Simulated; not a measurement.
GeTe

Input

```
crystal:
  lattice:
    - [2.0937630325, 1.2088346504, 3.6836094741]
    - [-2.0937630325, 1.2088346504, 3.6836094741]
    - [0.0, -2.4176693009, 3.6836094741]
  atoms:
    - { symbol: Ge, position: [0.9924366791, 0.9924366791, 0.9924366791] }
    - { symbol: Te, position: [0.5285633209, 0.5285633209, 0.5285633209] }
basis:
  ecutwfc: 500
kpoints:
  mp_grid: { grid: [12, 12, 12] }
  band_path:
    path:
      - [[0.0, 0.0, 0.0], [-0.5, -0.5, -0.5], [-0.5, -0.23846186, -0.76153814]]
      - [[-0.23846186, 0.23846186, -0.5], [0.0, 0.0, -0.5], [0.0, 0.0, 0.0], [0.0, 0.36923093, -0.36923093]]
      - [[-0.36923093, 0.0, -0.63076907], [-0.5, 0.0, -0.5], [0.0, 0.0, 0.0]]
    npoints: 14
hamiltonian:
  xc: r2scan
scf:
  occupations: { method: gaussian, width: 0.02 }
  n_extra_bands: 6
output:
  forces: true
  stress: true
  eigenvalues: true
  populations: true
  dos: { projected: true, de: 0.02, nscf_kmesh: { grid: [18, 18, 18] } }
  bader: true
  write_density: true
  write_potential: true
  elf: true
  volumetric_format: npy
```

Run with:

```sh
dft run input.yaml --threads 1 --pin off --max-ram 3584MiB --backend cpu --events-out ev --progress --plain --runs-dir out
```

Below, planes, directions and counts refer to the conventional cell (a = 4.19 Å, b = 4.19 Å, c = 11.05 Å, α = 90.00°, β = 90.00°, γ = 120.00°).

Space group R3m; a structure from a database of computed crystals, not necessarily the ambient phase.

All numbers below come from DFT r2SCAN, scalar-relativistic, plane waves, PAW.

Question: Predict the valence pseudo-density and electron localisation function between the atoms.

Answer: Ge–Te (2.82 Å): the density is about 0.36 e/Å³ at the midpoint; the ELF peaks at about 0.70 in the valence shell of Te, 1.3 Å from its nucleus, and is about 0.70 at the midpoint.
Bader's partition of the density gives Ge +0.40 and Te −0.40 e.

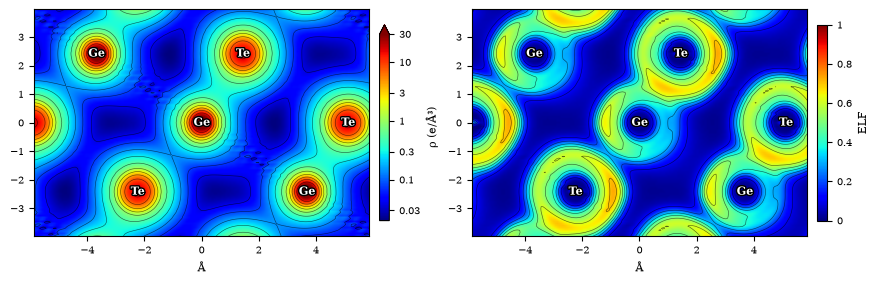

Computed valence pseudo-density and electron localisation function on the (110) plane of the conventional cell, in this order. 

The density is the valence pseudo-density of a PAW calculation; it isn't the true density close to the nuclei.

Time and hardware: the r2SCAN single point behind this (2 atoms in its input) needed 3 min of wall time on one thread of Arm Neoverse V1, with a peak memory of 0.87 GiB. The host was shared with other jobs. The program was a development build.
